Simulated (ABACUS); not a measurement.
# Energy of Hg along an even scaling of the cell

System: Hg (I4/mmm, 1 atom in the cell).
Method: Kohn-Sham DFT of a periodic cell, PBE, PseudoDojo NC SR 0.4.1 PBE standard, no spin polarisation (ABACUS 3.10.1).

The 7 runs differ only in the geometry, by an even scaling of the cell at fixed fractional positions. The structure derives from a Materials Project entry.

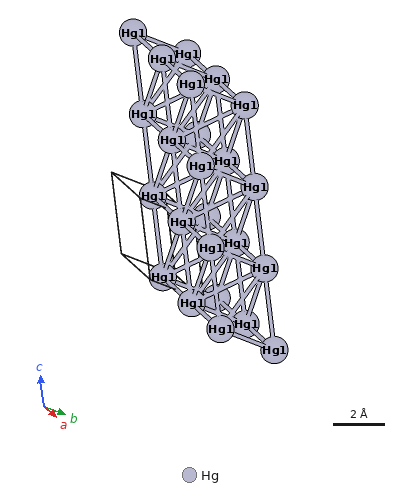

Figure 1. The structure of run 4 (ball-and-stick view of the cell of the calculation, repeated 3 × 2 × 3, seen slightly off an axis; atoms are numbered from 1 in the order of the input).

**The input of run 4**
```
INPUT_PARAMETERS
suffix              Hg
calculation         scf
basis_type          lcao
pseudo_dir          ./
orbital_dir         ./
symmetry            1
dft_functional      pbe
ecutwfc             100
pseudo_rcut         10
nspin               1
nbands              14
ks_solver           genelpa
smearing_method     fd
smearing_sigma      0.00367493
scf_thr             1e-07
scf_nmax            100
mixing_type         broyden
mixing_beta         0.7
cal_force           1
cal_stress          1
out_mul             1
out_chg             1
out_pot             2
out_elf             1
```

**File STRU of run 4**
```
ATOMIC_SPECIES
Hg 200.5920 Hg.upf

NUMERICAL_ORBITAL
Hg_confined-atom_7au_3s2p2d1f.orb

LATTICE_CONSTANT
1.8897261246

LATTICE_VECTORS
-1.8767364354 1.8767364354 1.9168448550
1.8767364354 -1.8767364354 1.9168448550
1.8767364354 1.8767364354 -1.9168448550

ATOMIC_POSITIONS
Direct

Hg
0.0
1
0.5000000000 0.5000000000 0.0000000000 1 1 1
```

**File KPT of run 4**
```
K_POINTS
0
Gamma
10 10 10 0 0 0
```

Command:
```bash
OMP_NUM_THREADS=1 mpirun -np 4 abacus > log
```

Lattice vectors (Å) and fractional positions of run 4:
```
  -1.876736    1.876736    1.916845
   1.876736   -1.876736    1.916845
   1.876736    1.876736   -1.916845
Hg  0.500000  0.500000  0.000000
```

Run 3 differs from it as follows:
```diff
-out_chg             1
-out_pot             2
-out_elf             1
--1.8767364354 1.8767364354 1.9168448550
-1.8767364354 -1.8767364354 1.9168448550
-1.8767364354 1.8767364354 -1.9168448550
+-1.8641405093 1.8641405093 1.9039797368
+1.8641405093 -1.8641405093 1.9039797368
+1.8641405093 1.8641405093 -1.9039797368
```

**Results, with one run withheld**

```tsv
run	volume per atom (Å³)	free energy per atom, from the lowest run given (meV)	pressure (GPa)
1	25.385	29.58	2.86
2	25.925	20.89	2.31
3	26.465	?	?
4	27.006	8.33	1.42
5	27.546	4.26	0.98
6	28.086	1.64	0.62
7	28.626	0.00	0.38
```

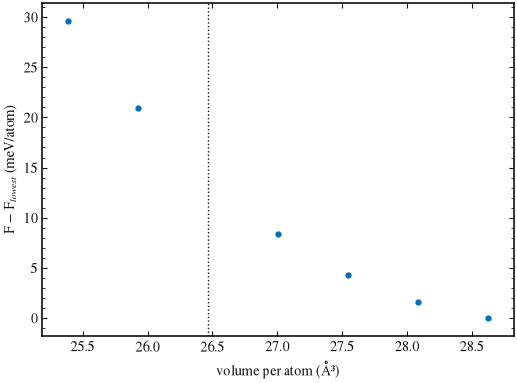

Figure 2. Free energy per atom of the runs given; the dotted line marks run 3.

What should run 3 give?

A cubic polynomial in V^(−2/3) (the Birch–Murnaghan form), fitted to the 6 runs given, misses them by at most 0.07 meV per atom. With x = V^(−2/3) − 0.11096 Å⁻², it reads F = 7.9225 + 3120.3 x + 2.8915e+05 x² − 5.1841e+05 x³ (meV per atom). At run 3 it gives 13.83 meV per atom, and the run itself gives 13.90. The slope of the fit gives a pressure −dF/dV of 1.85 GPa there, and the run prints 1.87 GPa. The fit has no minimum inside this range.

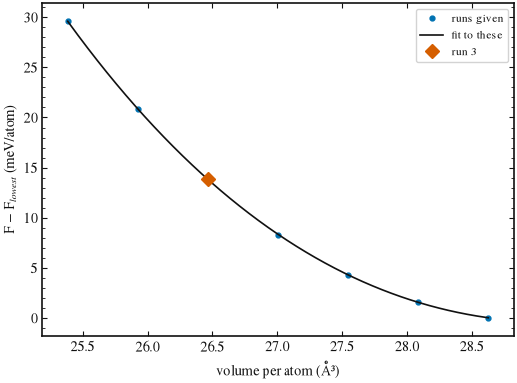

Figure 3. The fit and the withheld run.

**Some lines of the output (run 3)**
```
[...]
                          Volume (Bohr^3) = 178.598
                             Volume (A^3) = 26.4654
 E_Fermi        0.9430834217         12.8313082245
 E_Fermi        0.9334174497         12.6997959287
 E_Fermi        0.9342552065         12.7111941948
 E_Fermi        0.9335215204         12.7012118827
 E_Fermi        0.9334929592         12.7008232878
 E_Fermi        0.9334953516         12.7008558386
 E_KS(sigma->0) -333.2375583513      -4533.9295811857
 E_Fermi        0.9334944291         12.7008432869
 final etot is -4533.9306407 eV
 EFERMI = 12.700843287 eV
 TOTAL-PRESSURE: 18.654501 KBAR
 !FINAL_ETOT_IS -4533.9306407106359984 eV
```

Notes: Points of doubt noted for this run: home made orbitals. Spin–orbit coupling is left out, which matters for Hg.

Wall times: PBE equation of state (6 runs), 2.6 to 3.2 s each; PBE single point, 3 s. They ran on 4 MPI ranks of Intel Xeon at 2.6 GHz (Ice Lake). Each time covers all that its run computed. The hosts were shared with other jobs, which can slow a run.
